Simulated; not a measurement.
Consider ZrSeS.

Input file:

```
crystal:
  lattice:
    - [0.0, 0.0, -6.0140815198]
    - [-5.5174985766, -3.1855292885, 0.0]
    - [0.0, 6.371058577, 0.0]
  atoms:
    - { symbol: Zr, position: [1.0, 0.3333333333, 0.6666666667] }
    - { symbol: Zr, position: [1.0, 0.6666666667, 0.3333333333] }
    - { symbol: Zr, position: [1.0, 0.0, 0.0] }
    - { symbol: S, position: [0.2526752954, 0.3333333333, 0.3333333333] }
    - { symbol: Se, position: [0.2526752954, 0.6666666667, 0.0] }
    - { symbol: S, position: [0.2526752954, 0.0, 0.6666666667] }
    - { symbol: Se, position: [0.7473247046, 0.6666666667, 0.6666666667] }
    - { symbol: S, position: [0.7473247046, 1.0, 0.3333333333] }
    - { symbol: Se, position: [0.7473247046, 0.3333333333, 0.0] }
basis:
  ecutwfc: 420
kpoints:
  mp_grid: { grid: [6, 6, 6] }
hamiltonian:
  xc: pbesol
scf:
  occupations: { method: gaussian, width: 0.1 }
output:
  forces: true
  stress: true
  eigenvalues: true
  write_density: true
  write_potential: true
  elf: true
  volumetric_format: npy
relax:
  adjacent_minimum: "off"
  f_tol: 0.015
  max_steps: 60
  cell: { stress_tol: 0.15 }
```

Launched as:

```sh
dft run input.yaml --threads 2 --pin off --max-ram 5120MiB --backend cpu --events-out ev --progress --plain --runs-dir out
```

Below, planes, directions and counts refer to the conventional cell (a = 6.37 Å, b = 11.04 Å, c = 6.06 Å, α = 90.00°, β = 90.44°, γ = 90.00°).

The fields are those of the run's last geometry, not of the input's.

Space group Cm; a cell that goes back to a database of computed crystals (as listed there, or changed since), not necessarily the ambient phase.

Method: DFT PBEsol, scalar-relativistic, plane waves, PAW.

**Predict the valence pseudo-density and electron localisation function between the atoms.**

Zr–S (2.54 Å): the density is about 0.46 e/Å³ at the midpoint; the ELF peaks at about 0.85 in the valence shell of S, 0.8 Å from its nucleus, and is about 0.40 at the midpoint.
Zr–Se (2.68 Å): the density is about 0.4 e/Å³ at the midpoint; the ELF is about 0.45 at the midpoint.

**Does the calculation give a band gap?**

It is gapped, with a Kohn–Sham gap of 0.42 eV at the computed k-points (the band edges may lie off the mesh, which would make the gap smaller).

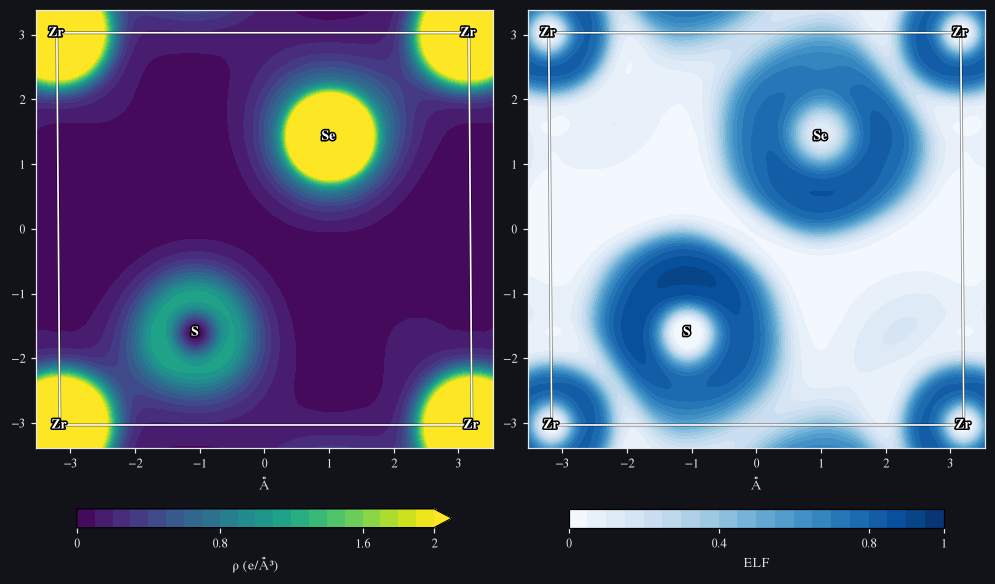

Computed valence pseudo-density and electron localisation function on the (010) plane of the conventional cell, in this order. 

The density is the valence pseudo-density of a PAW calculation; it isn't the true density close to the nuclei.

Time and hardware: the PBEsol cell relaxation behind this (9 atoms in its input) took 3.2 min on 2 threads of virtual AMD Turin (Zen 5), with a peak memory of 1 GiB. The host was shared, and the program was a development build.
